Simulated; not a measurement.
# Single-point calculation, with input and output: WS2 (part 2 of 2)

The same run, continued: WS2 (slab, 15 atoms in the cell); DFT PBEsol, scalar-relativistic, plane waves, PAW, no spin polarisation; cutoff 420 eV, 9×4×1 k-mesh, Gaussian smearing of 0.05 eV. The structure derives from an entry of the Crystallography Open Database. It belongs to a series of runs on one base structure; here: (1 0 1) slab cut from the bulk.

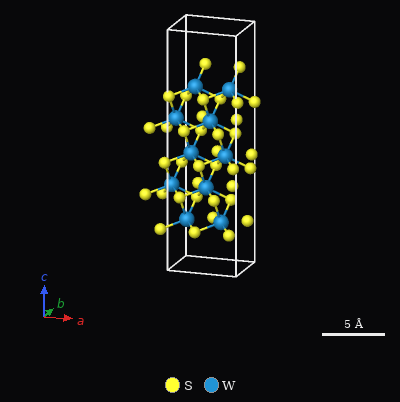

*The structure (ball-and-stick view of the 2 × 1 repeat of the cell, with the vacuum cut short, seen slightly off an axis; bonded neighbours outside the cell are drawn too). An atom can appear more than once, as a periodic image.*

### Output, continued
```
  k-point 0: bands = ["-71.9124", "-71.8666", "-71.8423", "-71.7588", "-71.7573", "-36.3877", "-36.2902", "-36.2129", "-36.1375", "-36.1151", "-36.0791", "-36.0739", "-36.0477", "-36.0418", "-36.0216", "-36.0168", "-35.9521", "-35.9505", "-35.9240", "-35.7493", "-12.8070", "-12.3562", "-11.6983", "-11.0275", "-10.9883", "-10.8496", "-10.6361", "-10.4426", "-10.1993", "-9.3968", "-4.7193", "-4.4121", "-4.2405", "-3.8630", "-3.1251", "-2.9766", "-2.7385", "-2.4326", "-2.2760", "-1.7378", "-1.4892", "-1.3293", "-1.1564", "-0.9689", "-0.7576", "-0.6814", "-0.4400", "-0.3559", "-0.2639", "-0.0055", "0.1316", "0.1515", "0.2540", "0.3441", "0.6728", "0.6742", "0.7670", "0.8036", "0.8859", "1.0110", "1.1859", "1.3602", "1.6594", "1.9254", "2.5442", "3.0113", "3.1357", "3.7554", "3.7577", "4.4299", "4.5033", "4.8111", "4.8467", "5.0108", "5.0115", "5.0540", "5.1041", "5.1798", "5.2815", "5.6233"]
  k-point 1: bands = ["-71.9124", "-71.8666", "-71.8423", "-71.7588", "-71.7573", "-36.3877", "-36.2902", "-36.2129", "-36.1375", "-36.1151", "-36.0791", "-36.0739", "-36.0477", "-36.0418", "-36.0216", "-36.0168", "-35.9521", "-35.9505", "-35.9240", "-35.7493", "-12.7384", "-12.2923", "-11.6477", "-11.1387", "-10.9993", "-10.9426", "-10.7043", "-10.4891", "-10.1965", "-9.4046", "-4.4124", "-4.3393", "-3.9634", "-3.7161", "-3.0781", "-2.9492", "-2.6717", "-2.4506", "-2.3461", "-1.7353", "-1.6258", "-1.3049", "-1.1635", "-0.9467", "-0.9168", "-0.6875", "-0.5519", "-0.4230", "-0.3183", "-0.2738", "-0.1279", "0.0842", "0.1443", "0.2302", "0.3217", "0.4657", "0.6396", "0.7766", "0.8247", "1.0047", "1.1396", "1.4982", "1.9517", "2.2667", "2.6529", "3.1047", "3.1420", "3.7455", "3.8939", "4.5475", "4.7464", "4.7794", "4.8046", "4.9742", "4.9980", "5.0812", "5.1022", "5.2930", "5.3034", "5.5405"]
  k-point 2: bands = ["-71.9124", "-71.8666", "-71.8423", "-71.7588", "-71.7573", "-36.3877", "-36.2902", "-36.2129", "-36.1376", "-36.1152", "-36.0791", "-36.0739", "-36.0477", "-36.0418", "-36.0216", "-36.0168", "-35.9521", "-35.9505", "-35.9240", "-35.7493", "-12.6582", "-12.2183", "-11.5951", "-11.2748", "-11.0708", "-10.9698", "-10.7542", "-10.5538", "-10.1931", "-9.4120", "-4.3286", "-3.9334", "-3.7171", "-3.4748", "-3.1443", "-2.7401", "-2.6563", "-2.4839", "-2.3044", "-1.9025", "-1.7255", "-1.3512", "-1.2794", "-1.2135", "-0.9235", "-0.9081", "-0.6934", "-0.5631", "-0.4031", "-0.3412", "-0.2869", "-0.0709", "0.1568", "0.1861", "0.2055", "0.3534", "0.5995", "0.7560", "0.8381", "1.0355", "1.1194", "1.4834", "2.0634", "2.4886", "2.7942", "3.0742", "3.2707", "3.7359", "3.9889", "4.7041", "4.7506", "4.8903", "4.9151", "4.9400", "5.0482", "5.0587", "5.0688", "5.3042", "5.3151", "5.4883"]
  k-point 18: bands = ["-71.9026", "-71.8576", "-71.8321", "-71.7495", "-71.7482", "-36.3694", "-36.3419", "-36.2909", "-36.2680", "-36.2121", "-36.1575", "-36.0958", "-36.0804", "-36.0674", "-36.0468", "-36.0285", "-36.0241", "-36.0147", "-36.0103", "-35.9363", "-10.9578", "-10.8250", "-10.6423", "-10.4829", "-10.4197", "-10.4034", "-10.3691", "-10.3278", "-9.5041", "-8.6638", "-4.3908", "-4.3530", "-3.9577", "-3.8798", "-3.5601", "-3.3030", "-3.0754", "-2.9457", "-2.6799", "-2.6519", "-2.4959", "-2.4368", "-2.3000", "-2.0811", "-1.5839", "-1.4639", "-1.4207", "-1.3833", "-0.9192", "-0.6294", "-0.4738", "-0.4190", "-0.1629", "-0.1119", "-0.0164", "0.1851", "0.3224", "0.3602", "0.5845", "0.8120", "1.1417", "1.3441", "1.6834", "2.0950", "2.7887", "2.8177", "2.9155", "3.9373", "4.2691", "4.4037", "4.7299", "4.9440", "5.1260", "5.2642", "5.3507", "5.4717", "5.6603", "5.7900", "5.9567", "6.1463"]
```

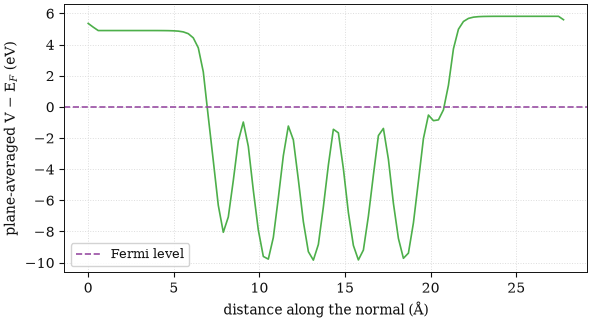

*Plane average of the electrostatic potential energy of an electron across the cell, from the Fermi level.*

The vacuum level lies 5.81 eV above the Fermi level on the upper side and 4.90 eV on the lower.

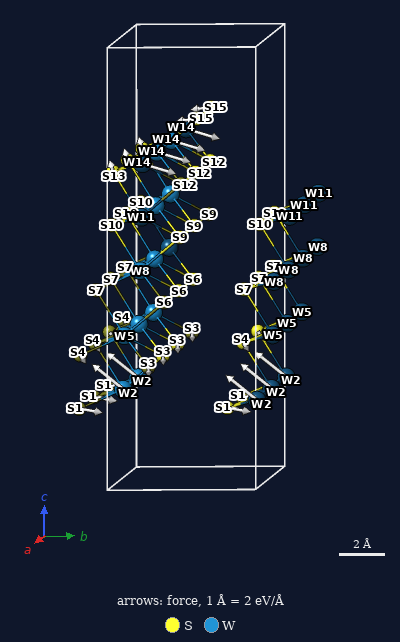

*Forces on the atoms as white arrows (ball-and-stick view of the 2 × 1 repeat of the cell, with the vacuum cut short, seen slightly off an axis; neighbours outside the cell are drawn fainter; atoms are numbered from 1 in the order of the input); the smallest are left out.*

The largest act on W2 (3.67 eV/Å); W14 (3.28 eV/Å); S1 (2.26 eV/Å); S15 (2.01 eV/Å), among others. The geometry is not a stationary point of this energy.

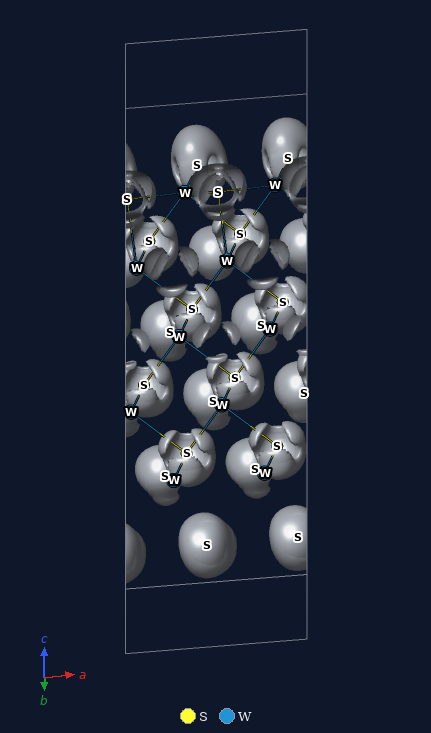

*Isosurface of the electron localisation function at 0.8 (grey), seen at an oblique angle. Core shells and regions of very low density are left out. Sticks mark near contacts.*

Along the contacts the grid gives the following. W–S (2.40 Å): the ELF is about 0.50 at the midpoint. The fields are those of the smooth PAW valence density.

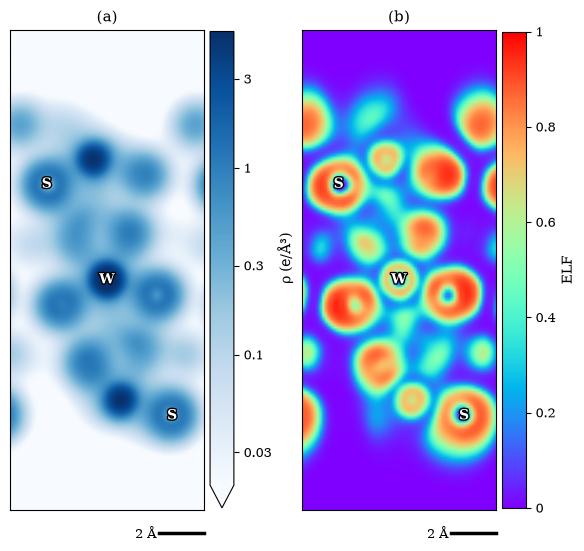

*(a) valence pseudo-density; (b) ELF on the (110) plane of the calculation cell, a cut from vacuum to vacuum.*

Atoms in the plane: S and W. The density dies away to nearly zero in the vacuum. The strong features right at W lie inside the PAW spheres (semicore, d or f shells) and say nothing about bonding.

The run was set up as follows.

### Input file
```yaml
crystal:
  lattice:
    - [3.1476068045, 0.0, 0.0]
    - [-1.5738034023, 6.4349390115, 0.0]
    - [0.0, 0.0, 28.0505303909]
  atoms:
    - { symbol: S, position: [0.9004252594, 0.8008505187, 0.2673746234] }
    - { symbol: W, position: [0.5308948236, 0.0617896473, 0.2915571851] }
    - { symbol: S, position: [0.6713612265, 0.342722453, 0.3478062032] }
    - { symbol: S, position: [0.4303328959, 0.8606657918, 0.3635794168] }
    - { symbol: W, position: [0.0608024601, 0.1216049203, 0.3877619784] }
    - { symbol: S, position: [0.201268863, 0.4025377261, 0.4440109966] }
    - { symbol: S, position: [0.9602405324, 0.9204810648, 0.4597842101] }
    - { symbol: W, position: [0.5907100966, 0.1814201933, 0.4839667717] }
    - { symbol: S, position: [0.7311764995, 0.4623529991, 0.5402157899] }
    - { symbol: S, position: [0.4901481689, 0.9802963378, 0.5559890034] }
    - { symbol: W, position: [0.1206177332, 0.2412354663, 0.5801715651] }
    - { symbol: S, position: [0.261084136, 0.5221682721, 0.6364205832] }
    - { symbol: S, position: [0.0200558054, 0.0401116108, 0.6521937968] }
    - { symbol: W, position: [0.6505253697, 0.3010507393, 0.6763763584] }
    - { symbol: S, position: [0.7909917726, 0.5819835451, 0.7326253766] }
basis:
  ecutwfc: 420
kpoints:
  mp_grid: { grid: [9, 4, 1] }
hamiltonian:
  xc: pbesol
scf:
  occupations: { method: gaussian, width: 0.05 }
output:
  forces: true
  stress: true
  eigenvalues: true
  write_density: true
  write_potential: true
  elf: true
  volumetric_format: npy
efield:
  axis: 3
  dipole_correction: true
  ramp_width: 0.04
```

Launch command:
```bash
dft run input.yaml --threads 2 --pin off --max-ram 5120MiB --backend cpu --events-out ev --progress --plain --runs-dir out
```

### Summary

| quantity | value |
| --- | --- |
| outcome | converged |
| electrons treated | 130 |
| free energy | −60138.8659 eV |
| work function, top face | 5.81 eV |
| work function, bottom face | 4.90 eV |
| Fermi energy | 2.577 eV |
| gap on the k-point mesh | none (metallic) |
| work function (upper face) | 5.81 eV |
| largest force (length of the vector) | 3.669 eV/Å |
| hardware | 2 threads of Intel Xeon (Granite Rapids), 64 GiB of memory available, shared host |
| wall time | 33 s (CPU time 65 s) |
| peak memory | 1.3 GiB |

### Notes

Warnings of the run: the k-point mesh lowers the symmetry that the run can use; the exchange-correlation potential is rough where the density is thin. Spin–orbit coupling is left out, which matters for W.
